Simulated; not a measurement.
The calculation's input:

```
crystal:
  lattice:
    - [5.0216032327, 0.0, 0.0]
    - [-2.5108016163, 4.3488359672, 0.0]
    - [0.0, 0.0, 5.5097042161]
  atoms:
    - { symbol: Si, position: [0.4841648635, 0.0136194296, 0.3298969006] }
    - { symbol: Si, position: [0.0052795062, 0.4693034033, 0.6640601954] }
    - { symbol: Si, position: [0.510021461, 0.5183613844, 0.0060429039] }
    - { symbol: O, position: [0.4154015334, 0.2834233073, 0.237630511] }
    - { symbol: O, position: [0.7886393166, 0.1655260074, 0.5016820011] }
    - { symbol: O, position: [0.8210236889, 0.5487058757, 0.8768431995] }
    - { symbol: O, position: [0.2383905918, 0.3739187667, 0.7982822418] }
    - { symbol: O, position: [0.1914234043, 0.7757006648, 0.4932465548] }
    - { symbol: O, position: [0.5460591577, 0.8504710346, 0.0923154918] }
basis:
  ecutwfc: 520.0
kpoints:
  mp_grid: { grid: [6, 6, 4] }
hamiltonian:
  xc: pbe
  pseudopotentials: { kind: paw, paw: { folder: soft_1 } }
scf:
  occupations: { method: gaussian, width: 0.05 }
output:
  forces: true
  stress: true
  eigenvalues: true
  write_density: true
  write_potential: true
  elf: true
  volumetric_format: npy
```

Command:

```sh
dft run input.yaml --threads 2 --pin off --max-ram 4096MiB --backend cpu --events-out ev --progress --plain --runs-dir out
```

Below, planes, directions and counts refer to the conventional cell (a = 5.02 Å, b = 5.02 Å, c = 5.51 Å, α = 90.00°, β = 90.00°, γ = 120.00°).

Space group P1; a point of a scan over the structure, not its minimum; not relaxed (largest force 0.8 eV/Å); computed pressure about −4 GPa in this cell; PAW files of the earlier set (soft_1).

Level of theory: DFT PBE, scalar-relativistic, plane waves, PAW.

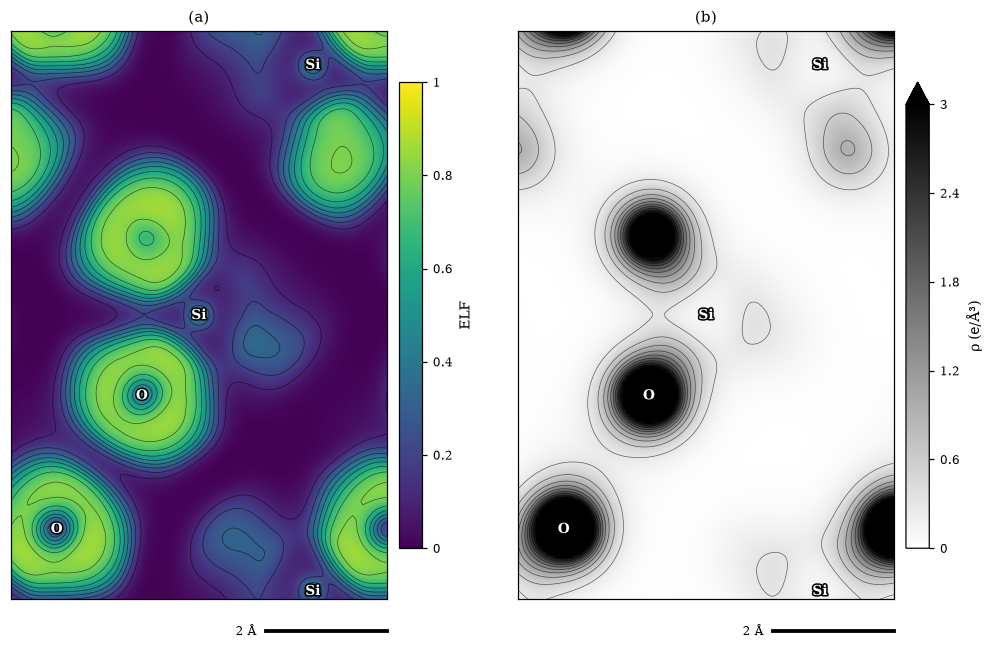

SiO2. (a) ELF; (b) valence pseudo-density on the (110) plane of the conventional cell.

Core electrons are frozen (PAW), and the valence fields are smoothed inside the atomic spheres.

Question: Describe what can be read from this map.

Answer: The section cuts through Si and O sites. Atoms just off the plane (O, 0.3 Å away) can leave unmarked features too. Si–O (1.64 Å): ρ at the midpoint is about 1.2 e/Å³; the ELF peaks at about 0.85 between the atoms (a polar covalent bond). Between the atoms the lowest density in this plane is 0.007 e/Å³. The ELF also peaks beside O, away from the bonds: lone-pair regions.

Timing: the PBE single point behind this (9 atoms in its input) took 49 s of wall time on 2 threads of Arm Neoverse N1, with a peak memory of 0.56 GiB. The host was shared, so the time is rough. The program was a development build.
